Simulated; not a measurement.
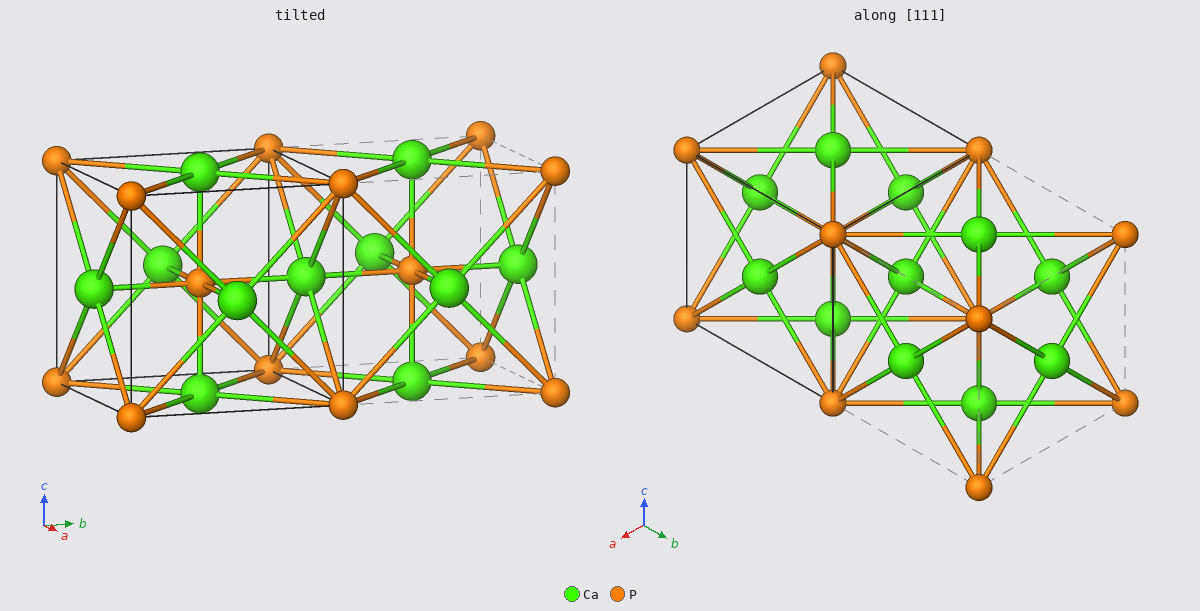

View slightly off an axis and along [111], drawn as a ball-and-stick model. One conventional unit cell is drawn solid; the view covers 1×2×1 cells.

Summary of the structure:

Formula: Ca3P2. Its lattice is primitive cubic, its space group Pm-3m (No. 221). With Z = 1, the cell contains 3 Ca, 2 P. Each Ca has six P in a distorted octahedral arrangement. P takes two kinds of site: 1a with twelve Ca in a cuboctahedral arrangement; 1b with six Ca in an octahedral arrangement. The bonds build a three-dimensional framework.

The model was built from a structure listed in the Materials Project. Earlier steps of the study may have refined or changed the cell and positions. It was set up as input for a calculation with the program.

Cost: the PBEsol single point behind this (5 atoms in its input) lasted 7.6 s of wall time on one thread (processor not recorded). The program was a development build.
